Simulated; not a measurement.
System: WS₂ (a slab or sheet, periodic in two directions).

The given structure:
```xyz
3
Lattice="3.1597 0.0000 0.0000 -1.5799 2.7364 0.0000 0.0000 0.0000 32.2905" Properties=species:S:1:pos:R:3 pbc="T T T"
S     0.0000    1.8243   14.5695
W     1.5798    0.9121   16.1453
S     0.0000    1.8243   17.7213
```

Method: a free-standing sheet under strain in its plane, atoms relaxed at each strain, energy counts from the given unstrained cell, the sheet is isolated along c, plane waves with PAW datasets, Γ-centred k mesh. Level: PBE with D3(BJ), no spin polarisation.

wave cutoff 420 eV; k mesh 12×12×1; occupations Gaussian; smearing width 0.02 eV; boundary isolated; strain kind along x.

Describe the result: the energy change against strain. The strain takes the values −2, 0, 2, 5 %.

The energy rises on both sides of the starting structure, which is therefore the lowest of these points. The energy change is 17.10 meV/cell at strain −2 % and 90.47 meV/cell at 5 %; the lowest computed point is at strain 0 % (0.00 meV/cell).

```csv
strain (%),energy change (meV/cell)
-2,17.10
0,0.00
2,15.75
5,90.47
```

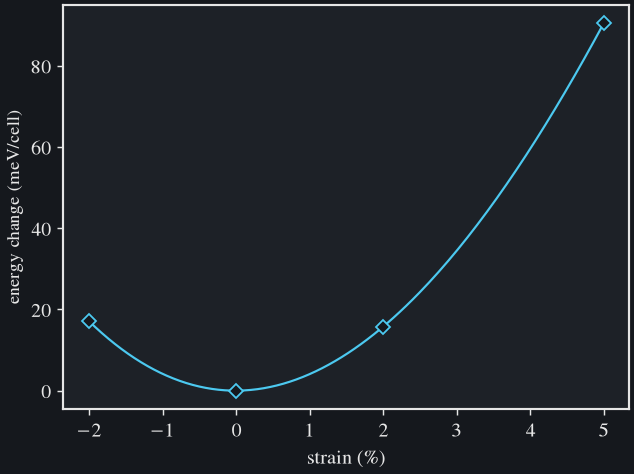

Limits of the calculation: structure snapped to symmetry; xc potential rough in thin density.

Wall-clock times with 3 atoms in the input: PBE+D3(BJ) cell relaxation, 25 s on 2 threads of Arm Neoverse V1; PBE+D3(BJ) relaxation (3 runs), 62 to 82 s each on one thread of AMD EPYC 7R43 (Zen 3). This isn't a like-for-like benchmark. The hosts were shared with other jobs. The program was a development build.
